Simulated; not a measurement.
## CuH: one change and its effect

System: CuH (4 atoms in the cell).
Method of run A: DFT PBEsol, scalar-relativistic, plane waves, PAW, no spin polarisation.

The structure derives from an entry of the Crystallography Open Database. Text and figures count atoms from 1; the logs count them from 0 in places.

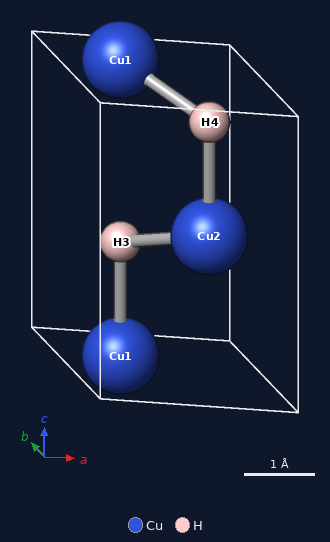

The structure as given in the input (ball-and-stick view of the cell of the calculation, seen at an oblique angle; atoms are numbered from 1 in the order of the input). Near neighbours in the crystal (not all of them lie inside the picture): Cu has 4 H at 1.72 to 1.78 Å; H has 4 Cu at 1.72 to 1.78 Å.

**Input, run A**
```yaml
crystal:
  lattice:
    - [2.8929993534, 0.0, 0.0]
    - [-1.4464996767, 2.4553027145, 0.0]
    - [0.0, 0.0, 4.614]
  atoms:
    - { symbol: Cu, position: [0.3333333333, 0.6666666667, 0.0] }
    - { symbol: Cu, position: [0.6666666667, 0.3333333333, 0.5] }
    - { symbol: H, position: [0.3333333333, 0.6666666667, 0.385] }
    - { symbol: H, position: [0.6666666667, 0.3333333333, 0.885] }
basis:
  ecutwfc: 420
kpoints:
  mp_grid: { grid: [15, 15, 8] }
hamiltonian:
  xc: pbesol
scf:
  occupations: { method: gaussian, width: 0.05 }
output:
  forces: true
  stress: true
  eigenvalues: true
```

Launched with:
```bash
dft run input.yaml --threads 1 --pin off --max-ram 1228MiB --backend cpu --events-out ev --progress --plain --runs-dir out
```

Hardware: 1 thread of an x86-64 CPU, shared host.

**Output, shortened to warnings, some set-up lines, iterations and results (run A)**
```
Basis set: ecut = 420 eV, 627 PW (Γ), exchange–correlation on 40×40×64 points (8 copies of the dense FFT grid, shifted against one another)
Symmetry: 4 space group operations
k-points: 320 of 1800 (time reversal used)
Initial density: superposition of atomic densities (neutral atoms: chi_scale 0, normalization atom), corrected by the library's trained network
[...]
SCF iter   1: F=—  HF=-13208.400848 eV  |F-HF|=—  |Δ(HF+E_count)|=         —  Δρ=1.80e-2  dr2=5.64e-2  ethr=1.77e-3  ⟨swp⟩=4.9  Hψ=27531  notcnv=0
SCF iter   2: F=—  HF=-13208.387637 eV  |F-HF|=—  |Δ(HF+E_count)|=   1.32e-2  Δρ=3.33e-3  dr2=2.14e-3  ethr=1.41e-4  ⟨swp⟩=2.0  Hψ=14688  notcnv=0
SCF iter   3: F=—  HF=-13208.386912 eV  |F-HF|=—  |Δ(HF+E_count)|=   7.25e-4  Δρ=1.64e-3  dr2=4.39e-4  ethr=5.36e-6  ⟨swp⟩=2.0  Hψ=11482  notcnv=0
SCF iter   4: F=—  HF=-13208.386881 eV  |F-HF|=—  |Δ(HF+E_count)|=   3.05e-5  Δρ=2.04e-4  dr2=5.85e-6  ethr=1.10e-6  ⟨swp⟩=2.0  Hψ=9411  notcnv=0
SCF iter   5: F=—  HF=-13208.386881 eV  |F-HF|=—  |Δ(HF+E_count)|=   3.48e-7  Δρ=9.56e-6  dr2=1.23e-8  ethr=1.46e-8  ⟨swp⟩=2.0  Hψ=10136  notcnv=0
SCF iter   6: F=-13208.386881 eV  HF=-13208.386881 eV  |F-HF|=0.00e0  |Δ(HF+E_count)|=   7.51e-9  Δρ=3.99e-7  dr2=1.87e-11  ethr=3.08e-11  ⟨swp⟩=1.7  Hψ=24832  notcnv=0
SCF 1 converged in 6 iterations: F = -13208.386881 eV  dr2 = 1.87e-11
SCF converged after 6 iterations
Free energy (F): -13208.386881 eV
Harris-Foulkes:  -13208.386881 eV  (|F-HF|=0.00e0)
Internal energy: -13208.386881 eV  (E = F + TS)
E sigma→0 (E₀):  -13208.386881 eV
Fermi energy:    12.783808 eV
--- Per-component energies (eV) ---
  E_band       = -878.431282
  E_kinetic    = 625.824157
  E_local      = -9148.353371  (includes V_loc(G=0)·N_el)
  E_nonlocal   = 797.380742
  E_hartree    = 4008.068141
  E_xc         = -194.046835
  E_vxc        = -251.622842  (∫ρ·V_xc dr)
  E_paw        = -3263.224072  (= ΣΔE_a)
  E_vpaw       = -917.794981  (= ΣTr[D̂ρ^β])
  E_aug_tail   = -0.001513  (compensation charges beyond the density's cutoff)
  E_ewald      = -6034.446534
  E_core_change = 0.412404  (= ΣΔE_core)
  E_smearing   = -0.000000  (= −TS)
  E_closure    = -0.000000  (closes the sum)
  Σ components = -13208.386881   (vs F -13208.386881, Δ=0.00e0)
--- Forces (eV/Å), atoms counted from 1 ---
  atom   1  Cu     0.00000000    -0.02816394     0.06293219
  atom   2  Cu    -0.00000000     0.02816394     0.06293219
  atom   3  H      0.00000000    -0.05100415    -0.06293169
  atom   4  H      0.00000000     0.05100415    -0.06293169
  max |Σ_I F_I| component: 1.00e-6 eV/Å
--- Stress (GPa, compression-positive) ---
       -7.344690      -0.000000       0.000000
       -0.000000      -5.533038      -0.000000
        0.000000      -0.000000      -7.839842
  P = ⅓ Tr σ = -6.9059 GPa (-69.059 kbar)
```

For run B the input was changed thus:
```diff
-    - [-1.4464996767, 2.4553027145, 0.0]
+    - [-1.4464996767, 2.5179379879, 0.0]
```

How does run B compare with run A?

With the same functional and potentials, run B lies 9.8 meV per atom higher. The gap on the mesh goes from 0.44 to 0.53 eV. The pressure goes from −6.91 to −9.22 GPa. The largest force goes from 0.081 to 0.041 eV/Å. The volume per atom goes from 8.19 to 8.40 Å³. The number of SCF iterations is the same. The plane waves at Γ go from 627 to 639.

**Output, shortened to warnings, some set-up lines, iterations and results (run B)**
```
Basis set: ecut = 420 eV, 639 PW (Γ), exchange–correlation on 40×40×64 points (8 copies of the dense FFT grid, shifted against one another)
Symmetry: 4 space group operations
k-points: 320 of 1800 (time reversal used)
Initial density: superposition of atomic densities (neutral atoms: chi_scale 0, normalization atom), corrected by the library's trained network
[...]
SCF iter   1: F=—  HF=-13208.362139 eV  |F-HF|=—  |Δ(HF+E_count)|=         —  Δρ=1.80e-2  dr2=5.83e-2  ethr=1.77e-3  ⟨swp⟩=5.0  Hψ=27680  notcnv=0
SCF iter   2: F=—  HF=-13208.348619 eV  |F-HF|=—  |Δ(HF+E_count)|=   1.35e-2  Δρ=3.27e-3  dr2=2.15e-3  ethr=1.46e-4  ⟨swp⟩=2.0  Hψ=14691  notcnv=0
SCF iter   3: F=—  HF=-13208.347882 eV  |F-HF|=—  |Δ(HF+E_count)|=   7.37e-4  Δρ=1.64e-3  dr2=4.63e-4  ethr=5.38e-6  ⟨swp⟩=2.0  Hψ=11470  notcnv=0
SCF iter   4: F=—  HF=-13208.347843 eV  |F-HF|=—  |Δ(HF+E_count)|=   3.90e-5  Δρ=2.26e-4  dr2=7.71e-6  ethr=1.16e-6  ⟨swp⟩=2.0  Hψ=9422  notcnv=0
SCF iter   5: F=—  HF=-13208.347842 eV  |F-HF|=—  |Δ(HF+E_count)|=   9.49e-7  Δρ=1.25e-5  dr2=2.27e-8  ethr=1.93e-8  ⟨swp⟩=2.0  Hψ=10254  notcnv=0
SCF iter   6: F=-13208.347842 eV  HF=-13208.347842 eV  |F-HF|=7.28e-12  |Δ(HF+E_count)|=   1.02e-8  Δρ=4.24e-7  dr2=2.14e-11  ethr=5.67e-11  ⟨swp⟩=1.8  Hψ=26073  notcnv=0
SCF 1 converged in 6 iterations: F = -13208.347842 eV  dr2 = 2.14e-11
SCF converged after 6 iterations
Free energy (F): -13208.347842 eV
Harris-Foulkes:  -13208.347842 eV  (|F-HF|=7.28e-12)
Internal energy: -13208.347842 eV  (E = F + TS)
E sigma→0 (E₀):  -13208.347842 eV
Fermi energy:    12.379312 eV
--- Per-component energies (eV) ---
  E_band       = -892.570016
  E_kinetic    = 625.051179
  E_local      = -9235.576434  (includes V_loc(G=0)·N_el)
  E_nonlocal   = 797.982479
  E_hartree    = 4044.968943
  E_xc         = -193.512837
  E_vxc        = -250.911721  (∫ρ·V_xc dr)
  E_paw        = -3263.891466  (= ΣΔE_a)
  E_vpaw       = -919.052174  (= ΣTr[D̂ρ^β])
  E_aug_tail   = -0.001535  (compensation charges beyond the density's cutoff)
  E_ewald      = -5983.780577
  E_core_change = 0.412404  (= ΣΔE_core)
  E_smearing   = -0.000000  (= −TS)
  E_closure    = -0.000000  (closes the sum)
  Σ components = -13208.347842   (vs F -13208.347842, Δ=0.00e0)
--- Forces (eV/Å), atoms counted from 1 ---
  atom   1  Cu     0.00000000     0.00446617     0.03995619
  atom   2  Cu     0.00000000    -0.00446617     0.03995619
  atom   3  H      0.00000000     0.01037329    -0.03995476
  atom   4  H      0.00000000    -0.01037329    -0.03995476
  max |Σ_I F_I| component: 2.87e-6 eV/Å
--- Stress (GPa, compression-positive) ---
       -8.888321       0.000000       0.000000
        0.000000      -9.289616       0.000000
        0.000000       0.000000      -9.472841
  P = ⅓ Tr σ = -9.2169 GPa (-92.169 kbar)
```

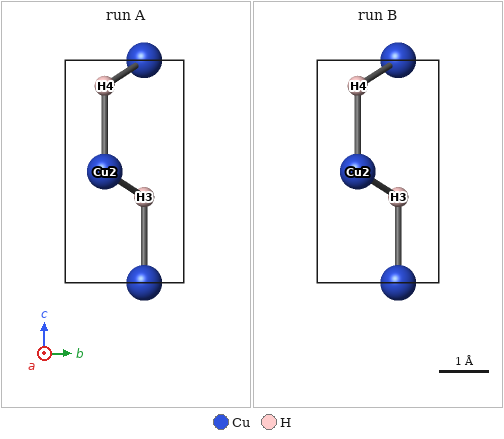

The two input geometries at one scale (ball-and-stick view of the cell of the calculation, along the a axis). The atoms keep their places relative to the cell (all moves are under 0.005 Å). The drawn cell changes as follows: a stays at 2.893 Å, b 2.850 → 2.904 Å (+1.9 %), c stays at 4.614 Å, γ 120.5° → 119.9°; the volume changes by +2.6 %. Among the contacts that change: Cu–H 1.721 → 1.760 Å.

**The two runs side by side**

| quantity | run A | run B |
| --- | --- | --- |
| outcome | converged | converged |
| free energy per atom (eV) | −3302.0967 | −3302.0870 |
| gap on the mesh (eV) | 0.44 | 0.53 |
| pressure (GPa) | −6.91 | −9.22 |
| volume per atom (Å³) | 8.19 | 8.40 |
| largest force (eV/Å) | 0.081 | 0.041 |
| SCF iterations | 6 | 6 |
| irreducible k-points | 320 | 320 |
| plane waves at Γ | 627 | 639 |
| wall time (shared host) | 24 s | 20 s |

For run A: The cell is under a tension of 6.9 GPa at this level, so it is not at its volume of zero pressure. For run B: The cell is under a tension of 9.2 GPa at this level, so it is not at its volume of zero pressure.
